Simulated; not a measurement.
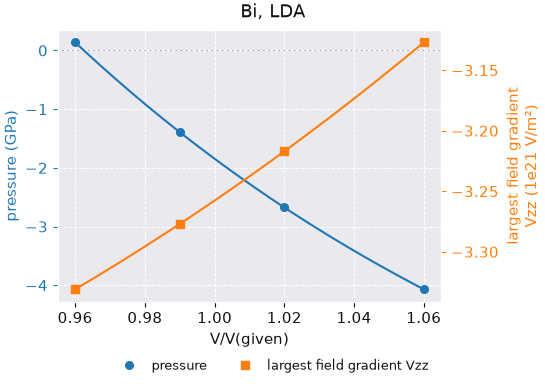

Computed with an electronic-structure code: periodic Kohn-Sham DFT of a crystal at fixed atoms, scaled to the stated factor times the given cell; pressure positive in compression. Level: LDA, no spin-orbit coupling.

- method: frozen-core PAW
- relativity: scalar
- k mesh: 11×11×11
- occupations: Fermi–Dirac
- smearing width: 0.03 eV
- wave cutoff: 420 eV
- PAW set: soft_2

Cell as given: a = 4.746 Å, b = 4.746 Å, c = 4.746 Å, α = 57.23°, β = 57.23°, γ = 57.23°; 2 atoms.

Figure. Pressure and largest field gradient Vzz against V/V(given) for Bi, space group R-3m (No. 166).

V(given) is 35.38 Å³/atom.

The pressure falls from 0.138 GPa at V/V(given) 0.96 to −4.069 GPa at 1.06, and changes sign near 0.96. The largest field gradient Vzz rises from −3.331 1e21 V/m² at V/V(given) 0.96 to −3.127 1e21 V/m² at 1.06.

Caveats: PAW files made with PBE; field gradient without spin-orbit coupling on heavy atoms; no gap: field gradients move with the k mesh; no spin-orbit coupling on heavy atoms; the atomic fractions, and in a volume scan the shape, are frozen while scaling, which makes layered, chain and framework solids too stiff.

Timing: 4 timed runs behind this (inputs of 2 atoms) took 9.9 to 16 s of wall time each, on one thread of Arm Neoverse V2. Launch command: `dft run input.yaml --threads 1 --pin off --max-ram 3072MiB --backend cpu --events-out ev --progress --plain --runs-dir out`. The hosts were shared with other jobs. The program was a development build.
